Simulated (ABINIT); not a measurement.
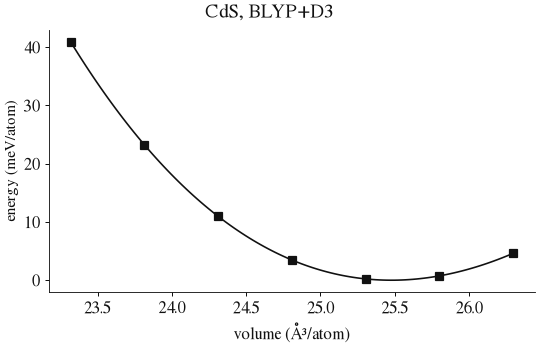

The figure shows the energy against volume for CdS, space group F-43m (No. 216).

The given structure:
```xyz
2
Lattice="0.0000 2.9165 2.9165 2.9165 0.0000 2.9165 2.9165 2.9165 0.0000" Properties=species:S:1:pos:R:3 pbc="T T T"
Cd    0.0000    0.0000    0.0000
S     4.3748    4.3748    4.3748
```

How it was computed, with ABINIT 10.8.3: plane-wave DFT, no spin polarisation; energies at scaled volumes of the given cell, shape and fractions fixed, counted from the fit's minimum, third-order Birch-Murnaghan fit. Level: BLYP with D3.

- k mesh: 8×8×8
- occupations: Fermi–Dirac
- smearing width: 0.05 eV
- potentials: JTH PAW PBE v2.0
- wave cutoff: 598.7 eV
- program settings: ecut fine grid 1197.3 eV

From this curve and the settings, what does the calculation give for the pressure at the same points?

The pressure falls from 6.64 GPa at volume 23.32 Å³/atom to −1.74 GPa at 26.30 Å³/atom, and changes sign near 25.48 Å³/atom.

```csv
volume (Å³/atom),pressure (GPa)
23.32,6.64
23.82,4.80
24.31,3.16
24.81,1.71
25.30,0.41
25.80,-0.73
26.30,-1.74
```

Caveats: pressures at fixed basis lie under the slope of the energies.

Cost: the BLYP+D3 equation of state behind this (2 atoms in its input) took 2.8 min on one thread of Arm Neoverse V2. Command: `abinit run.abi > log 2>&1`. The host was shared with other jobs, which can slow a run.
